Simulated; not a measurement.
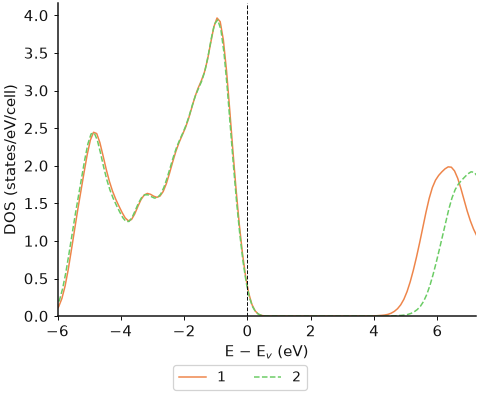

Total densities of states of wurtzite AlN, space group P6_3mc (No. 186), 4 atoms in the cell (a = 3.113 Å, c = 4.981 Å (hexagonal axes)), by two methods on the same cell. The DOS curves are built from the levels of the k mesh with Gaussians 0.55 eV wide, which also blur the band edges; ripples of that width can come from the mesh. Each is counted from its own valence-band top.

Which curve is which? The methods: r2SCAN, PBE.

Answer. 1 is PBE; 2 is r2SCAN. PBE gives a gap of 4.21 eV and r2SCAN gives a gap of 4.86 eV.

Settings. PBE: built-in PAW, no spin polarisation, no spin-orbit coupling, 10×10×6 k mesh, 420 eV cutoff, Fermi-Dirac smearing of 0.05 eV. r2SCAN: built-in PAW, no spin polarisation, no spin-orbit coupling, 10×10×6 k mesh, 500 eV cutoff, Fermi-Dirac smearing of 0.05 eV.

Gaps are the smallest over all k points computed. The cell is at 4 GPa in PBE and −1 GPa in r2SCAN. LDA, GGA and most meta-GGA functionals understate gaps. r2SCAN: the PAW data sets were made with another functional.

Wall times with 4 atoms in the input: PBE band structure, 7.8 s; r2SCAN band structure, 15 s. They ran on 2 threads of Intel Xeon at 2.5 GHz (Skylake/Cascade Lake). The times give a sense of scale, and aren't a controlled comparison. The hosts were shared with other jobs. The program was a development build.
